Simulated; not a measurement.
System: WN₂, space group R-3m (No. 166), 3 atoms in the cell.

```cif
data_structure
_symmetry_space_group_name_H-M 'R-3m:H'
_symmetry_Int_Tables_number 166
_cell_length_a 2.8900
_cell_length_b 2.8900
_cell_length_c 16.4000
_cell_angle_alpha 90.000
_cell_angle_beta 90.000
_cell_angle_gamma 120.000
_cell_volume 118.62
loop_
_atom_site_label
_atom_site_type_symbol
_atom_site_symmetry_multiplicity
_atom_site_Wyckoff_symbol
_atom_site_fract_x
_atom_site_fract_y
_atom_site_fract_z
_atom_site_occupancy
W1 W 3 a 0.00000 0.00000 0.00000 1
N1 N 6 c 0.33333 0.66667 0.84367 1
```

Computed with an electronic-structure code: DFT, PBE, all-electron LAPW, scalar-relativistic, no spin polarisation, 15×15×15 k mesh.

What does the calculation give for the electronic structure? The path is Γ–T–H2–H0–L–Γ–S0–S2–F.

A metal: 2 bands cross the Fermi level along this path. The last band that the electron count would fill rises to 0.29 eV above the Fermi level between H0 and L, leaving holes there, and the next band dips to 0.39 eV below it at H2, holding electrons: an overlap of 0.69 eV. Bands cross the Fermi level on Γ–T, T–H2, H0–L, L–Γ, Γ–S0 and S2–F, and not on H2–H0 and S0–S2. At F the nearest levels lie 0.75 eV below and 1.28 eV above the Fermi level.

The atoms aren't at rest in this cell (largest force 0.6 eV/Å), so the relaxed material can differ. The cell is at −19 GPa in this functional. Spin-orbit coupling is left out, which matters for W.

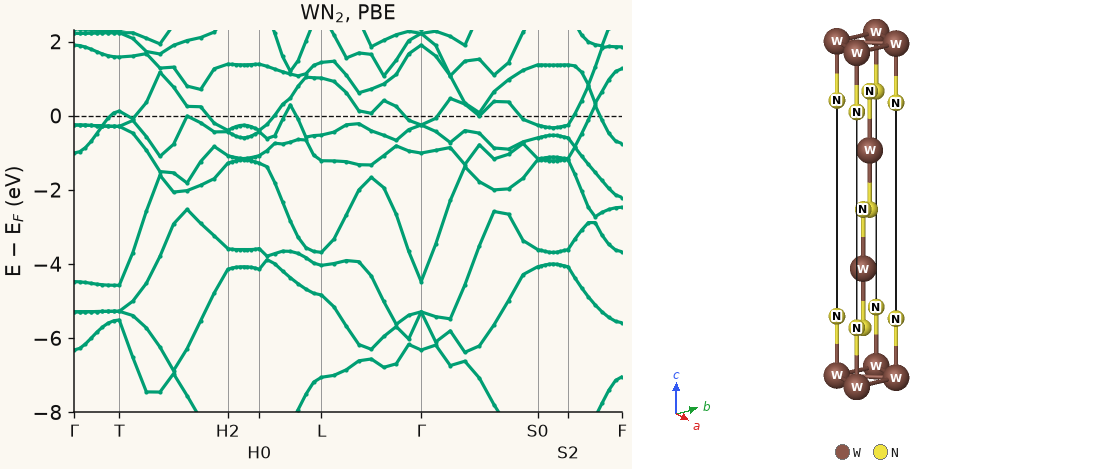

Band structure, beside the structure. Energies are counted from the Fermi level. The path runs straight from each named point to the next.

Time and hardware: the run behind this (3 atoms in its input) needed 3.2 min on one thread (processor not recorded). The program was a development build.
